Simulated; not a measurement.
Geometry relaxation, with input and output: Fe₃Co (part 2 of 2)

Continued. System: Fe₃Co (P4/mmm, 4 atoms in the cell). Method: DFT r2SCAN, scalar-relativistic, plane waves, PAW, spin-polarised; cutoff 500 eV, 10×10×14 k-mesh, Gaussian smearing of 0.1 eV, collinear spins. The structure derives from a Materials Project entry.

Geometry of the input (Å; fractional positions):
```
4.0236  0.0000  0.0000
0.0000  4.0236  0.0000
0.0000  0.0000  2.8277
Fe 0.5000  0.5000  0.0000
Fe 0.5000  0.0000  0.5000
Fe 0.0000  0.5000  0.5000
Co 0.0000  0.0000  0.0000
```

## Log, continued
```
SCF iter   1: F=—  HF=-18589.739990 eV  |F-HF|=—  |Δ(HF+E_count)|=         —  Δρ=3.38e-5 (↑3.02e-5 ↓3.38e-5)  dr2=5.06e-7  dr2_τ=1.07e-8  dr2_m=2.23e-8  M=9.790 μB ∫|m|=11.042 μB  β_m=1.00  ethr=9.83e-9  ⟨swp⟩=4.3  Hψ=111058  notcnv=0
SCF iter   2: F=—  HF=-18589.739992 eV  |F-HF|=—  |Δ(HF+E_count)|=   2.63e-6  Δρ=1.96e-5 (↑1.96e-5 ↓1.86e-5)  dr2=1.09e-7  dr2_τ=3.92e-8  dr2_m=6.45e-9  M=9.790 μB ∫|m|=11.042 μB  β_m=1.00  ethr=7.79e-10  ⟨swp⟩=2.0  Hψ=21162  notcnv=0  κ⁻¹=1.0e0(r=1)
SCF iter   3: F=—  HF=-18589.739993 eV  |F-HF|=—  |Δ(HF+E_count)|=   5.11e-7  Δρ=1.32e-5 (↑1.28e-5 ↓1.32e-5)  dr2=1.87e-8  dr2_τ=2.26e-8  dr2_m=6.98e-10  M=9.790 μB ∫|m|=11.042 μB  β_m=1.00  ethr=1.68e-10  ⟨swp⟩=2.2  Hψ=21534  notcnv=0  κ⁻¹=8.3e-3(r=2)
SCF iter   4: F=—  HF=-18589.739994 eV  |F-HF|=—  |Δ(HF+E_count)|=   5.32e-7  Δρ=8.13e-6 (↑8.13e-6 ↓8.11e-6)  dr2=3.69e-9  dr2_τ=9.32e-9  dr2_m=1.75e-10  M=9.790 μB ∫|m|=11.042 μB  β_m=1.00  ethr=2.88e-11  ⟨swp⟩=2.2  Hψ=25403  notcnv=0  κ⁻¹=2.0e-3(r=3)
SCF iter   5: F=—  HF=-18589.739994 eV  |F-HF|=—  |Δ(HF+E_count)|=   3.93e-7  Δρ=1.49e-6 (↑1.47e-6 ↓1.49e-6)  dr2=6.51e-10  dr2_τ=1.70e-10  dr2_m=3.91e-11  M=9.790 μB ∫|m|=11.042 μB  β_m=1.00  ethr=5.68e-12  ⟨swp⟩=2.0  Hψ=26500  notcnv=0  κ⁻¹=2.5e-4(r=4)
SCF iter   6: F=—  HF=-18589.739994 eV  |F-HF|=—  |Δ(HF+E_count)|=   1.10e-8  Δρ=1.08e-6 (↑9.05e-7 ↓1.08e-6)  dr2=1.11e-9  dr2_τ=3.45e-11  dr2_m=1.04e-11  M=9.790 μB ∫|m|=11.042 μB  β_m=1.00  ethr=1.00e-12  ⟨swp⟩=2.0  Hψ=25742  notcnv=0  κ⁻¹=2.7e-5(r=5)
SCF iter   7: F=—  HF=-18589.739994 eV  |F-HF|=—  |Δ(HF+E_count)|=   7.23e-9  Δρ=8.45e-7 (↑6.41e-7 ↓8.45e-7)  dr2=6.60e-10  dr2_τ=1.34e-11  dr2_m=8.17e-12  M=9.790 μB ∫|m|=11.042 μB  β_m=1.00  ethr=1.00e-12  ⟨swp⟩=2.0  Hψ=23754  notcnv=0  κ⁻¹=1.2e-5(r=6)
SCF iter   8: F=—  HF=-18589.739994 eV  |F-HF|=—  |Δ(HF+E_count)|=   4.18e-9  Δρ=1.92e-7 (↑1.41e-7 ↓1.92e-7)  dr2=3.61e-11  dr2_τ=3.78e-13  dr2_m=1.49e-12  M=9.790 μB ∫|m|=11.042 μB  β_m=1.00  ethr=1.00e-12  ⟨swp⟩=2.0  Hψ=25379  notcnv=0  κ⁻¹=5.1e-6(r=7)
SCF iter   9: F=—  HF=-18589.739994 eV  |F-HF|=—  |Δ(HF+E_count)|=  4.29e-10  Δρ=1.03e-7 (↑8.70e-8 ↓1.03e-7)  dr2=6.20e-12  dr2_τ=4.34e-13  dr2_m=3.03e-13  M=9.790 μB ∫|m|=11.042 μB  β_m=1.00  ethr=1.00e-12  ⟨swp⟩=1.3  Hψ=16841  notcnv=0  κ⁻¹=1.7e-6(r=8)
SCF iter  10: F=—  HF=-18589.739994 eV  |F-HF|=—  |Δ(HF+E_count)|=  1.56e-10  Δρ=5.16e-8 (↑3.18e-8 ↓5.16e-8)  dr2=1.69e-12  dr2_τ=3.02e-14  dr2_m=1.02e-13  M=9.790 μB ∫|m|=11.042 μB  β_m=1.00  ethr=1.00e-12  ⟨swp⟩=1.0  Hψ=15456  notcnv=0  κ⁻¹=6.2e-6(r=8)
SCF iter  11: F=—  HF=-18589.739994 eV  |F-HF|=—  |Δ(HF+E_count)|=  2.91e-11  Δρ=3.08e-8 (↑1.59e-8 ↓3.08e-8)  dr2=4.06e-13  dr2_τ=8.47e-15  dr2_m=7.93e-14  M=9.790 μB ∫|m|=11.042 μB  β_m=1.00  ethr=1.00e-12  ⟨swp⟩=1.0  Hψ=15456  notcnv=0  κ⁻¹=8.0e-6(r=8)
SCF iter  12: F=—  HF=-18589.739994 eV  |F-HF|=—  |Δ(HF+E_count)|=    0.00e0  Δρ=1.64e-8 (↑8.39e-9 ↓1.64e-8)  dr2=1.46e-13  dr2_τ=1.05e-15  dr2_m=2.23e-14  M=9.790 μB ∫|m|=11.042 μB  β_m=1.00  ethr=1.00e-12  ⟨swp⟩=1.0  Hψ=15456  notcnv=0  κ⁻¹=4.9e-6(r=8)
SCF iter  13: F=-18589.739994 eV  HF=-18589.739994 eV  |F-HF|=2.18e-11  |Δ(HF+E_count)|=  3.64e-12  Δρ=1.67e-7 (↑4.69e-8 ↓1.67e-7)  dr2=2.44e-11  dr2_τ=9.94e-14  dr2_m=1.57e-12  M=9.790 μB ∫|m|=11.042 μB  ethr=1.00e-12  ⟨swp⟩=3.4  Hψ=55450  notcnv=0
the search or the solves at the SCF's close seem to have found levels that the self-consistency loop had missed (the run counts 1). By its estimate they hold under 1e-12 electrons; where the run keeps them, the occupations were computed again with them
SCF 4 converged in 13 iterations: F = -18589.739994 eV  dr2 = 2.44e-11
relax step   4: F+E_penalty+E_count = -18589.73999394 eV  Δ(F+E_penalty+E_count) = -1.236e-4 eV  max|allowed force component| = 5.956e-29 eV/Å  Δτ_max = 0.0000 Å  P = +0.004 GPa  Ω = 45.866 Å³  stress off target by 8.43e-3 GPa  SCF on the basis re-selected at this cell (its energy is not comparable with the rows above)  (13 SCF iters)
```

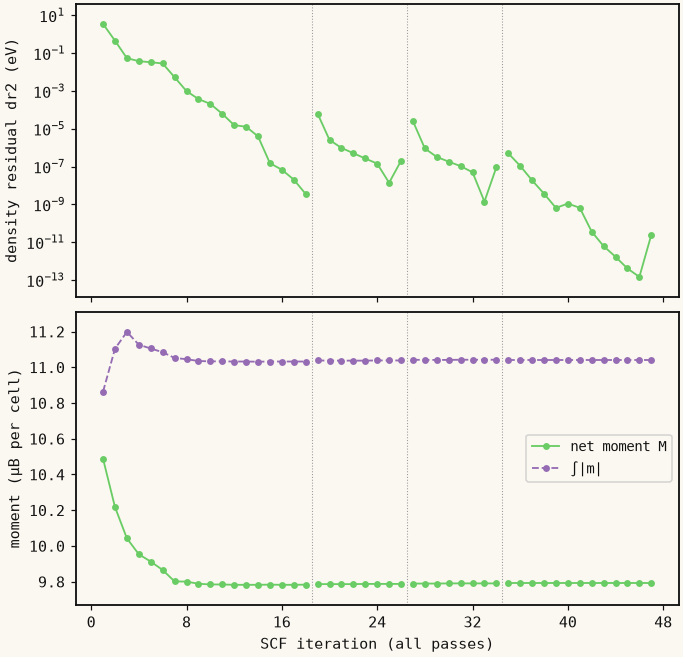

Convergence of the self-consistent field: density residual dr2 and magnetic moment against the SCF iteration. The dotted lines part the SCF passes of the relaxation: geometry steps, rejected trials and re-solves on a re-selected basis. The passes take 18, 8, 8 and 13 iterations. The net moment goes from 10.5 to 9.8 μB per cell.

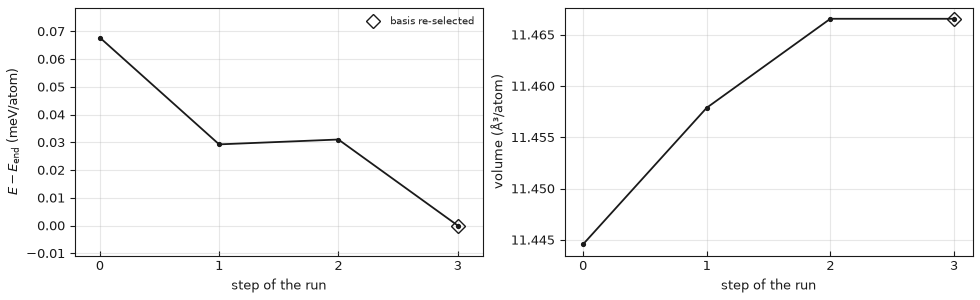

Progress of the relaxation, step by step (the first geometry is step 0 here and step 1 in the log). Over 2 geometry steps the energy falls by next to nothing (0.0 meV per atom). All forces vanish by symmetry, so only the cell relaxes. Pressure: 0.37 GPa at the start and 0.00 GPa at the end. The atoms keep their places relative to the cell (all moves are under 0.005 Å). A last SCF at the same geometry on a re-selected plane-wave basis shifts the energy by next to nothing (0.0 meV per atom).

```
basis re-selected at this cell: Δ(F+E_penalty+E_count) = -1.236e-4 eV, ΔP = +0.002 GPa vs the last step (what re-selecting the basis moved, of the pressure what is left beyond the Pulay correction that the steps carried, after the strain that the cell walked since its last selection, with what the two solves' SCF thresholds leave and, on support functions, any second-order correction that the steps lacked; it is no measure of the basis error at this ecutwfc). This SCF's stress stands 8.43e-3 GPa from its target on what of the cell is left free (relax.cell.stress_tol is 5.00e-2 GPa) and its largest allowed force component is 5.96e-29 eV/Å (relax.f_tol is 5.00e-3 eV/Å): within both
SCF converged after 13 iterations
Stability not checked: this state was not tested for a lower state beside it, because the mixer in use, unlike msr1, does not test its closes by its own steps (another_mixer; see scf.mixing.algorithm and scf.lower_state_search)
Magnetization: 9.7904 μB (37.3952 up, 27.6048 down)
Absolute magnetization: 11.0463 μB (∫|ρ↑−ρ↓|, with the PAW one-centre terms)
Spin contamination: 0.4334 ħ² per cell (⟨S²⟩ above its minimum at these occupations)
Per-site moments (μB) at R_I (Å): [(2.6947750021283534, 1.0149460849225451), (2.8749482209220023, 1.0149460849225451), (2.874948220922001, 1.0149460849225451), (1.9220311381022621, 1.0149460849225451)]
Free energy (F): -18589.739994 eV
Harris-Foulkes:  -18589.739994 eV  (|F-HF|=2.18e-11)
Internal energy: -18589.733472 eV  (E = F + TS)
E sigma→0 (E₀):  -18589.736733 eV
Entropy (-TS):   -0.006522 eV (-1.631 meV/atom)
Fermi energy:    18.195382 eV
--- Per-component energies (eV) ---
  E_band       = -997.910289
  E_kinetic    = 1500.078453
  E_local      = -9154.435021  (includes V_loc(G=0)·N_el)
  E_nonlocal   = 1125.303294
  E_hartree    = 3842.980019
  E_xc         = -496.671071
  E_vxc        = -733.306800  (∫ρ·V_xc dr)
  E_paw        = -5661.502445  (= ΣΔE_a)
  E_vpaw       = -1472.509723  (= ΣTr[D̂ρ^β])
  E_aug_tail   = 0.000824  (compensation charges beyond the density's cutoff)
  E_vtau       = 50.998735  (kinetic-family band-sum trace: ∫τ·v_τ [+ j·A + Jᵃ·Aᵃ] dr)
  E_ewald      = -9744.323894
  E_core_change = -1.163631  (= ΣΔE_core)
  E_smearing   = -0.006522  (= −TS)
  E_closure    = 0.000000  (closes the sum)
  Σ components = -18589.739994   (vs F -18589.739994, Δ=0.00e0)
--- Forces (eV/Å), atoms counted from 1 ---
  atom   1  Fe     0.00000000     0.00000000     0.00000000
  atom   2  Fe     0.00000000     0.00000000     0.00000000
  atom   3  Fe     0.00000000     0.00000000     0.00000000
  atom   4  Co    -0.00000000     0.00000000     0.00000000
  max |Σ_I F_I| component: 1.37e-28 eV/Å
--- Stress (GPa, compression-positive) ---
        0.002291       0.000000       0.000000
        0.000000       0.002291       0.000000
        0.000000       0.000000       0.008435
  P = ⅓ Tr σ = 0.0043 GPa (0.043 kbar)
--- Band table (eV; the first three rows and the last of 336) ---
  k-point 0 ↑: bands = ["-82.0567", "-74.2298", "-74.2161", "-73.7219", "-43.8569", "-43.8569", "-43.8410", "-39.0142", "-39.0142", "-38.8929", "-38.8659", "-38.8659", "-38.8650", "-38.3651", "-38.3617", "-38.3617", "9.2684", "12.4701", "12.5678", "12.6152", "12.6250", "13.9660", "13.9660", "14.9465", "14.9821", "14.9821", "15.8421", "15.8873", "16.1682", "16.2023", "16.3239", "16.4217", "17.1730", "17.1730", "17.2951", "17.6669", "17.6669", "18.4791", "18.4791", "24.8906", "25.0138", "28.0076", "28.0076", "28.1135", "33.6563", "33.7231"]
  k-point 1 ↑: bands = ["-82.0565", "-74.2294", "-74.2159", "-73.7219", "-43.8566", "-43.8566", "-43.8429", "-39.0139", "-39.0139", "-38.8951", "-38.8680", "-38.8631", "-38.8631", "-38.3692", "-38.3643", "-38.3643", "9.3772", "12.5305", "12.6101", "12.6694", "12.6979", "13.9578", "13.9578", "14.9742", "14.9816", "14.9816", "15.8544", "15.8599", "16.1755", "16.2040", "16.3389", "16.4077", "16.9318", "16.9318", "17.2651", "17.3203", "17.3203", "19.0845", "19.0845", "24.9119", "25.0342", "27.2915", "28.2043", "28.2043", "33.6903", "34.3232"]
  k-point 2 ↑: bands = ["-82.0561", "-74.2281", "-74.2152", "-73.7217", "-43.8556", "-43.8556", "-43.8481", "-39.0129", "-39.0129", "-38.9013", "-38.8764", "-38.8551", "-38.8551", "-38.3806", "-38.3720", "-38.3720", "9.6987", "12.6946", "12.7361", "12.8320", "12.9069", "13.9373", "13.9373", "14.9832", "14.9832", "15.0562", "15.7695", "15.8894", "16.1951", "16.2087", "16.3146", "16.3146", "16.3753", "16.3826", "17.0202", "17.0202", "17.1769", "20.0757", "20.0757", "24.9822", "25.1019", "25.5641", "28.7721", "28.7721", "33.7945", "34.6044"]
  k-point 167 ↓: bands = ["-78.8464", "-69.7833", "-69.7833", "-69.5561", "-40.7433", "-40.7034", "-40.7034", "-34.7105", "-34.6418", "-34.6418", "-34.5589", "-34.4802", "-34.4638", "-34.2174", "-34.2174", "-34.1744", "14.2011", "14.2046", "14.2046", "14.3509", "16.2149", "16.5571", "16.5571", "16.8438", "17.7776", "17.9306", "17.9306", "18.0883", "19.7559", "19.8882", "20.1404", "20.1404", "20.7429", "20.8344", "20.9802", "20.9802", "21.0994", "21.2372", "21.2372", "21.5181", "26.8228", "27.1306", "27.1306", "27.3800", "36.5948", "36.6820"]
--- Relaxed structure (3 steps of the walk, 3 accepted, 1 SCFs on fresh bases) ---
  F+E_penalty+E_count = -18589.73999394 eV   max|allowed force component| = 5.956e-29 eV/Å   (the final SCF, on the basis selected at the relaxed cell)
  cell:  # Å, volume = 45.8662 Å³
    - [4.021819131357722, 0.0, 0.0]
    - [0.0, 4.021819131357722, 0.0]
    - [0.0, 0.0, 2.835617536251884]
  atoms:
    - { symbol: Fe, position: [0.5, 0.5, 0.0] }
    - { symbol: Fe, position: [0.5, 1.2416434319950955e-38, 0.5] }
    - { symbol: Fe, position: [-1.6908262029815564e-37, 0.5, 0.5] }
    - { symbol: Co, position: [2.5161538960135906e-37, 6.573406404679917e-39, 0.0] }
--- Löwdin populations: 4 sites ---
  site symbol       q [e]    m [muB]
     0     Fe     15.7910     2.7172
     1     Fe     15.7169     2.8846
     2     Fe     15.7169     2.8846
     3     Co     16.7307     1.8737
  spilling = 0.016069 (of n_electrons = 65.000000)
```

## File populations.tsv
```
# site	symbol	l	j	q_up	q_dn
# orbitals = lowdin
# n_electrons = 65.000000
# spilling = 0.016069
0	Fe	0_3S	-	0.992838	0.993200
0	Fe	0_4S	-	0.442844	0.510654
0	Fe	1_3P	-	2.998436	2.997898
0	Fe	2_3D	-	4.819985	2.035106
1	Fe	0_3S	-	0.993016	0.993591
1	Fe	0_4S	-	0.448565	0.512728
1	Fe	1_3P	-	2.998515	2.998300
1	Fe	2_3D	-	4.860693	1.911529
2	Fe	0_3S	-	0.993016	0.993591
2	Fe	0_4S	-	0.448565	0.512728
2	Fe	1_3P	-	2.998515	2.998300
2	Fe	2_3D	-	4.860693	1.911529
3	Co	0_3S	-	0.993431	0.993597
3	Co	0_4S	-	0.443253	0.524195
3	Co	1_3P	-	2.998779	2.998297
3	Co	2_3D	-	4.866703	2.912409
```

## Trajectory as extended XYZ (Å, eV, eV/Å), 4 frames, from step=1 to step=4
```
4
Lattice="4.0236 0.0000 0.0000 0.0000 4.0236 0.0000 0.0000 0.0000 2.8277" Properties=species:S:1:pos:R:3:forces:R:3 step=1 energy=-18589.73972 pressure_GPa=0.37
Fe    2.0118    2.0118    0.0000    0.0000   0.0000   0.0000
Fe    2.0118    0.0000    1.4139    0.0000   0.0000   0.0000
Fe    0.0000    2.0118    1.4139    0.0000   0.0000   0.0000
Co    0.0000    0.0000    0.0000    0.0000   0.0000   0.0000
4
Lattice="4.0223 0.0000 0.0000 0.0000 4.0223 0.0000 0.0000 0.0000 2.8327" Properties=species:S:1:pos:R:3:forces:R:3 step=2 energy=-18589.73988 pressure_GPa=0.15
Fe    2.0112    2.0112    0.0000    0.0000   0.0000   0.0000
Fe    2.0112    0.0000    1.4164    0.0000   0.0000   0.0000
Fe    0.0000    2.0112    1.4164    0.0000   0.0000   0.0000
Co    0.0000    0.0000    0.0000    0.0000   0.0000   0.0000
4
Lattice="4.0218 0.0000 0.0000 0.0000 4.0218 0.0000 0.0000 0.0000 2.8356" Properties=species:S:1:pos:R:3:forces:R:3 step=3 energy=-18589.73987 pressure_GPa=0.00
Fe    2.0109    2.0109    0.0000    0.0000   0.0000   0.0000
Fe    2.0109    0.0000    1.4178    0.0000   0.0000   0.0000
Fe    0.0000    2.0109    1.4178    0.0000   0.0000   0.0000
Co    0.0000    0.0000    0.0000    0.0000   0.0000   0.0000
4
Lattice="4.0218 0.0000 0.0000 0.0000 4.0218 0.0000 0.0000 0.0000 2.8356" Properties=species:S:1:pos:R:3:forces:R:3 step=4 energy=-18589.73999 pressure_GPa=0.00
Fe    2.0109    2.0109    0.0000    0.0000   0.0000   0.0000
Fe    2.0109    0.0000    1.4178    0.0000   0.0000   0.0000
Fe    0.0000    2.0109    1.4178    0.0000   0.0000   0.0000
Co    0.0000    0.0000    0.0000    0.0000   0.0000   0.0000
```

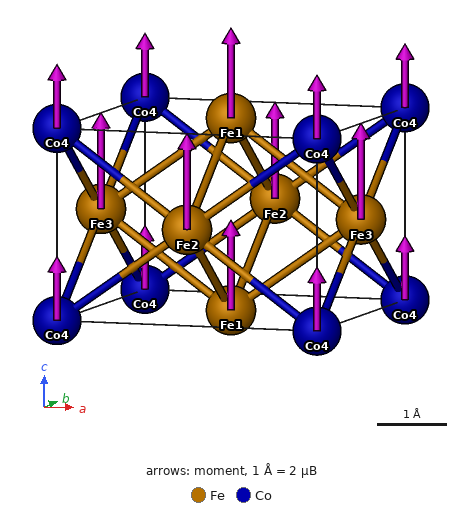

Magnetic moments of the sites as pink arrows (ball-and-stick view of the cell of the calculation, seen slightly off an axis; atoms are numbered from 1 in the order of the input); small moments hardly show. The run is collinear, so the axis drawn is arbitrary. Site moments: Fe2, Fe3 (2.87 μB); Fe1 (2.69 μB); Co4 (1.92 μB). They are counted near the atoms and needn't add up to the moment of the cell.

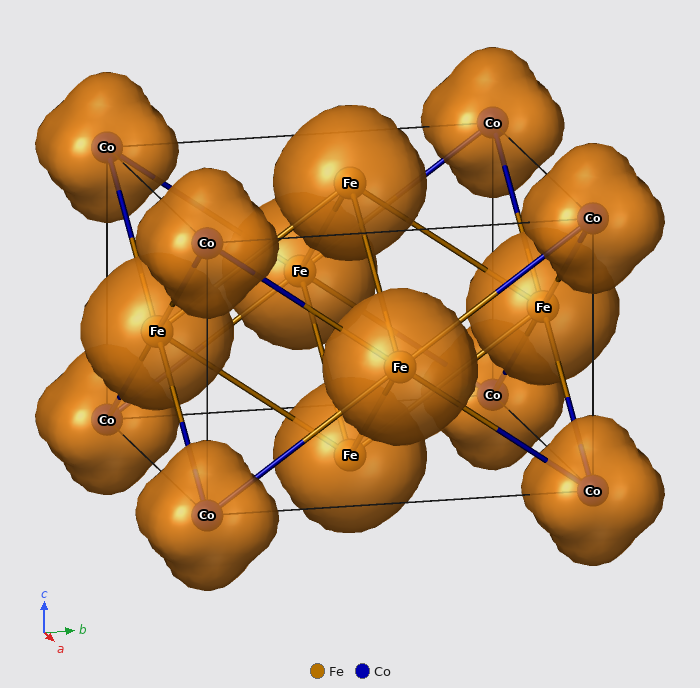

Isosurface of the magnetisation density (up minus down) at +0.3 e/Å³ (orange), seen slightly off an axis. Sticks mark near contacts. The outline is the cell set on symmetry axes. The cell of the calculation (4 atoms) carries 9.8 μB net. The plotted fields are those of the smooth pseudo-waves, so they aren't physical inside the PAW spheres.

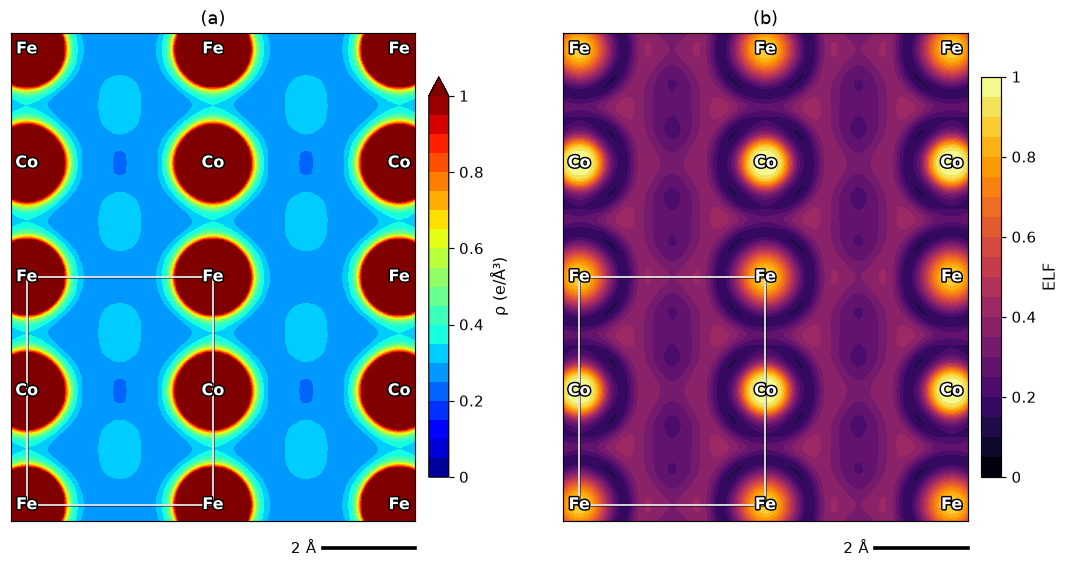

(a) valence pseudo-density; (b) ELF on the (101) plane of the conventional cell. The section cuts through Fe and Co sites. Fe–Co (2.46 Å): the density is about 0.35 e/Å³ at the midpoint; the ELF is about 0.25 at the midpoint; no localised pair between them. Away from the nuclei the density in this plane falls to 0.25 e/Å³ at its lowest. The strong features right at Fe and Co lie inside the PAW spheres (semicore, d or f shells) and say nothing about bonding.
